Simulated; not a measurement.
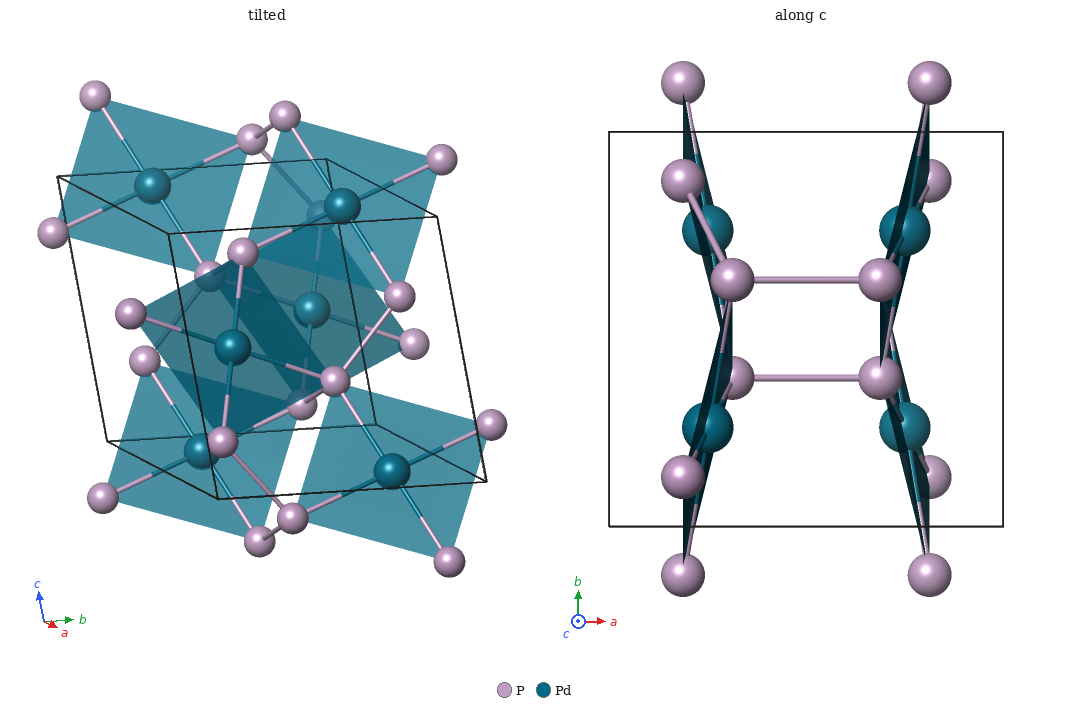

The figure gives a polyhedral picture of the atoms, viewed slightly off an axis and along the c axis. The frame is the conventional unit cell; atoms at its boundary are shown with their periodic copies. A few atoms beyond the faces are included.

P₂Pd, space group C2/c (No. 15), a = 6.785 Å, b = 5.773 Å, c = 5.795 Å, α = 90.00°, β = 121.69°, γ = 90.00°. The structure was taken from a structure listed in the Materials Project. The cell was then strained or its atoms displaced on purpose. It went into a calculation with the program.

This one geometry was computed with an electronic-structure code (DFT, plane waves, PAW) at three levels of theory: HSE06, r2SCAN and PBE. It was relaxed with r2SCAN and then strained.

Question: Which level gives the highest pressure at this volume, and what does that say about its equilibrium volume?

Answer: Highest: PBE (8.9 GPa), which points to the largest equilibrium volume. Lowest, with the smallest volume: HSE06 (5.5 GPa). Levels within 0.5 GPa of each other can't be told apart.

Question: How does the band gap change with the level of theory?

Answer: PBE: a gap of 0.27 eV, indirect; r2SCAN: a gap of 0.49 eV, indirect; HSE06: a gap of 0.92 eV, indirect.

Question: Collect the results in a table.

Answer:
| level | cutoff (eV) | k-mesh of the run's cell | gap (eV) | pressure (GPa) |
| --- | --- | --- | --- | --- |
| HSE06 | 420 | 4×4×4 | 0.92 | 5.5 |
| r2SCAN | 500 | 6×6×6 | 0.49 | 7.1 |
| PBE | 420 | 6×6×6 | 0.27 | 8.9 |

Gaps are taken on the k-mesh, the band path or extra points of each run.

Wall-clock times with 6 atoms in the input: PBE single point, 3.8 s; r2SCAN single point, 8.6 s; HSE06 single point, 77 s. They ran on 4 threads of Arm Neoverse V2. Launch command: `dft run input.yaml --threads 4 --pin off --max-ram 4608MiB --backend cpu --events-out ev --progress --plain --runs-dir out`. This isn't a like-for-like benchmark. The hosts were shared, and the program was a development build.
